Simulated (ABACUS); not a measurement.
**Energy of Nb along an even scaling of the cell**

System: Nb (1 atom in the cell).
Method: Kohn-Sham DFT of a periodic cell, PBEsol, PseudoDojo NC SR 0.4.1 PBEsol standard, no spin polarisation (ABACUS 3.10.1).

The 7 runs differ only in the geometry, by an even scaling of the cell at fixed fractional positions. The structure derives from an entry of the Crystallography Open Database.

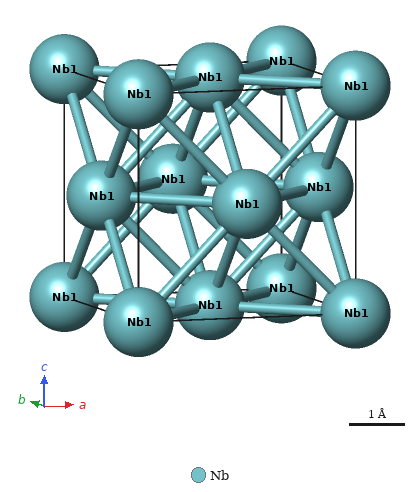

Figure 1. The structure of run 4 (ball-and-stick view of the cell 4 times as large as that of the calculation, set on its symmetry axes, seen slightly off an axis; atoms are numbered from 1 in the order of the input).

**The input of run 4**
```
INPUT_PARAMETERS
suffix              Nb
calculation         scf
basis_type          pw
pseudo_dir          ./
symmetry            1
dft_functional      pbesol
ecutwfc             82
pseudo_rcut         7
nspin               1
nbands              11
ks_solver           dav
smearing_method     fd
smearing_sigma      0.00367493
scf_thr             1e-08
scf_nmax            100
mixing_type         broyden
mixing_beta         0.7
cal_force           1
cal_stress          1
kpar                4
```

**File STRU of run 4**
```
ATOMIC_SPECIES
Nb 92.9064 Nb.upf

LATTICE_CONSTANT
1.8897261246

LATTICE_VECTORS
0.0000000000 2.1150000000 2.1150000000
2.1150000000 0.0000000000 2.1150000000
2.1150000000 2.1150000000 0.0000000000

ATOMIC_POSITIONS
Direct

Nb
0.0
1
0.0000000000 0.0000000000 0.0000000000 1 1 1
```

**File KPT of run 4**
```
K_POINTS
0
Gamma
11 11 11 0 0 0
```

Command:
```bash
OMP_NUM_THREADS=1 mpirun -np 4 abacus > log
```

Run 2 differs from it as follows:
```diff
-0.0000000000 2.1150000000 2.1150000000
-2.1150000000 0.0000000000 2.1150000000
-2.1150000000 2.1150000000 0.0000000000
+0.0000000000 2.0864154149 2.0864154149
+2.0864154149 0.0000000000 2.0864154149
+2.0864154149 2.0864154149 0.0000000000
```

**Results, with one run withheld**

```tsv
run	volume per atom (Å³)	free energy per atom, from the lowest run given (meV)	pressure (GPa)
1	17.786	0.00	3.11
2	18.165	?	?
3	18.543	2.81	−4.17
4	18.922	16.28	−7.29
5	19.300	36.75	−10.10
6	19.679	63.51	−12.62
7	20.057	95.92	−14.89
```

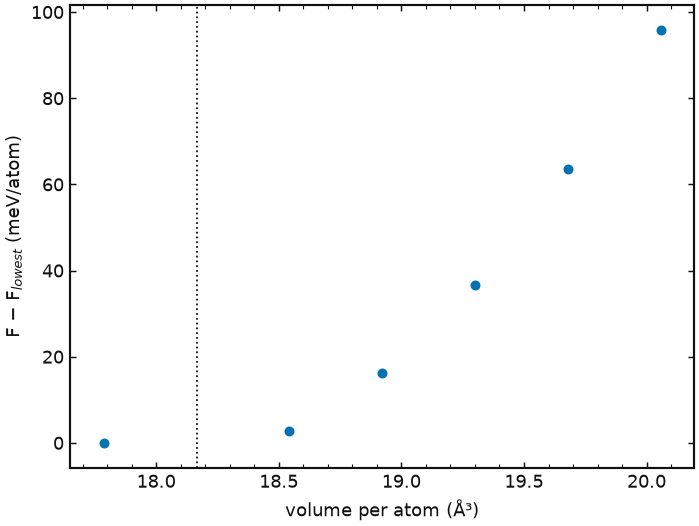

Figure 2. Free energy per atom of the runs given; the dotted line marks run 2.

Estimate the energy of run 2 from the others.

A cubic polynomial in V^(−2/3) (the Birch–Murnaghan form), fitted to the 6 runs given, misses them by at most 0.02 meV per atom. With x = V^(−2/3) − 0.14033 Å⁻², it reads F = 21.092 − 10167 x + 1.0706e+06 x² + 50346 x³ (meV per atom). At run 2 it gives −2.90 meV per atom, and the run itself gives −2.89. The slope of the fit gives a pressure −dF/dV of −0.66 GPa there, and the run prints −0.71 GPa. The two needn't agree exactly: the fit is approximate, and the printed stress carries an error of its own. The fit has its minimum at 18.097 Å³ per atom, where V d²F/dV² gives 177 GPa: the bulk modulus at this level, since symmetry fixes the shape and the positions.

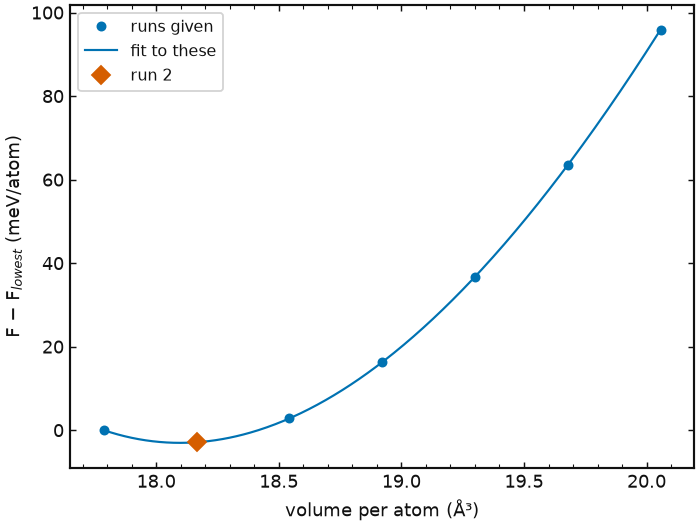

Figure 3. The fit and the withheld run.

**Some lines of the output (run 2)**
```
[...]
                          Volume (Bohr^3) = 122.583
                             Volume (A^3) = 18.1649
 E_Fermi        1.3794697733         18.7686491350
 E_Fermi        1.3235839254         18.0082831664
 E_Fermi        1.3283604875         18.0732716279
 E_Fermi        1.3272212915         18.0577720707
 E_Fermi        1.3272300877         18.0578917493
 E_KS(sigma->0) -124.4785832601      -1693.6180113045
 E_Fermi        1.3272546912         18.0582264978
 final etot is -1693.623673 eV
 EFERMI = 18.058226498 eV
 TOTAL-PRESSURE: -7.147096 KBAR
 !FINAL_ETOT_IS -1693.6236729615873173 eV
```

Timing: 7 timed runs behind this (PBEsol equation of state) took 2 to 6.9 s of wall time each (median 4.5 s), on 4 MPI ranks of Intel Xeon Platinum 8488C (Sapphire Rapids). The hosts were shared with other jobs, which can slow a run.
